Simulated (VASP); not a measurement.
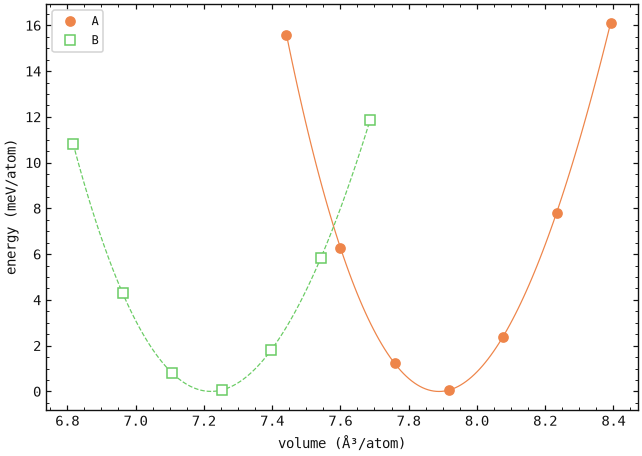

The figure compares two calculations of the energy against volume, each curve from its own zero. The first is for NbH₂, space group Fm-3m (No. 225).

The cell holds 3 atoms.

Method: plane-wave DFT, no spin polarisation; energies at scaled volumes of the given cell, shape and fractions fixed, counted from the fit's minimum, third-order Birch-Murnaghan fit (VASP 6.6.1). Level: PBE.

| setting | value |
| --- | --- |
| k mesh | 10×10×10 |
| occupations | Fermi–Dirac |
| smearing width | 0.05 eV |
| potentials | VASP PAW PBE potentials, recommended |
| wave cutoff | 520 eV |

In the second, Nb is replaced by Ti on all its sites, which gives TiH₂ in the same structure.

**Which of A and B is the second calculation, and what did the change do?**

B. The equilibrium volume falls from 7.89 to 7.22 Å³/atom (−8.5 %) and the bulk modulus falls from 179 to 140 GPa (−22 %).

V0 and the bulk modulus come from third-order Birch–Murnaghan fits.

Wall times with 3 atoms in the input: PBE equation of state (13 runs), 17 s to 3 min each; PBE single point (2 runs), 28 to 38 s each. They ran on one MPI rank of AMD EPYC 7R13 (Zen 3) or AMD EPYC 7R43 (Zen 3). Each time covers all that its run computed. The hosts were shared with other jobs, which can slow a run.
